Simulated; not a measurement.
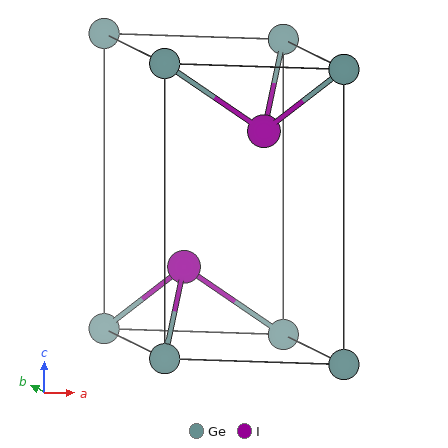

System: GeI₂, space group P-3m1 (No. 164). The picture shows the cell.

Starting cell:
```xyz
3
Lattice="4.1300 0.0000 0.0000 -2.0650 3.5767 0.0000 0.0000 0.0000 6.7900" Properties=species:S:1:pos:R:3 pbc="T T T"
Ge    0.0000    0.0000    0.0000
I     0.0000    2.3845    1.6975
I     2.0650    1.1922    5.0925
```

Method: biaxial strain in the xy plane and strain along z of a crystal, fractional coordinates fixed, by plane-wave density functional theory with PAW datasets, free energies less that of the undisturbed cell, pressure positive in compression. Level: PBE, no spin polarisation.

```csv
setting,value
wave cutoff,420 eV
k mesh,9×9×4
occupations,Gaussian
smearing width,0.05 eV
k shift,"(0, 0, 0) (mesh steps)"
start,as given
```

What does the calculation give for the map of the energy change and pressure over strain zz and strain xx = yy? The grid: strain zz −0.05, 0, 0.05 ; strain xx = yy −0.05, 0, 0.05.

At the origin a neighbouring grid point lies 44 meV/atom lower, so the given structure isn't at the minimum of this landscape. The energy change is least, −44 meV/atom, at strain zz of 0.05 and strain xx = yy of 0.05, and largest, 238 meV/atom, at strain zz of −0.05 and strain xx = yy of −0.05. Near the origin the softest direction lies along strain zz, turned by about 22° so that strain xx = yy takes the opposite sign; the curvature across the valley is 6.7 times that along it. The pressure is least, −0.75 GPa, at strain zz of 0.05 and strain xx = yy of 0.05, and largest, 13.03 GPa, at strain zz of −0.05 and strain xx = yy of −0.05.

Energy change (meV/atom); rows strain xx = yy, columns strain zz:
```json
{"": "-0.05", "-0.05": "238", "0": "141", "0.05": "80"}
{"": "0", "-0.05": "57", "0": "0", "0.05": "-27"}
{"": "0.05", "-0.05": "-16", "0": "-42", "0.05": "-44"}
```

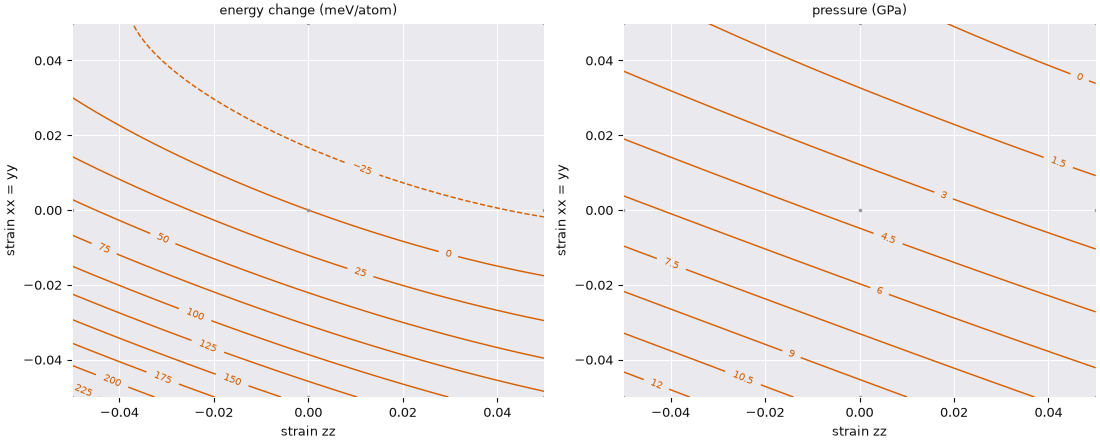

Note: odd k mesh can miss points on the zone edge; reference crystal is not relaxed.

Run times: 9 of the runs behind this (PBE single point; inputs of 3 atoms) needed 6.7 to 9.7 s of wall time each (median 7.1 s), on one thread (processor not recorded). Launch command: `dft run input.yaml --threads 1 --pin off --max-ram 1228MiB --backend cpu --events-out ev --progress --plain --runs-dir out`. The program was a development build.
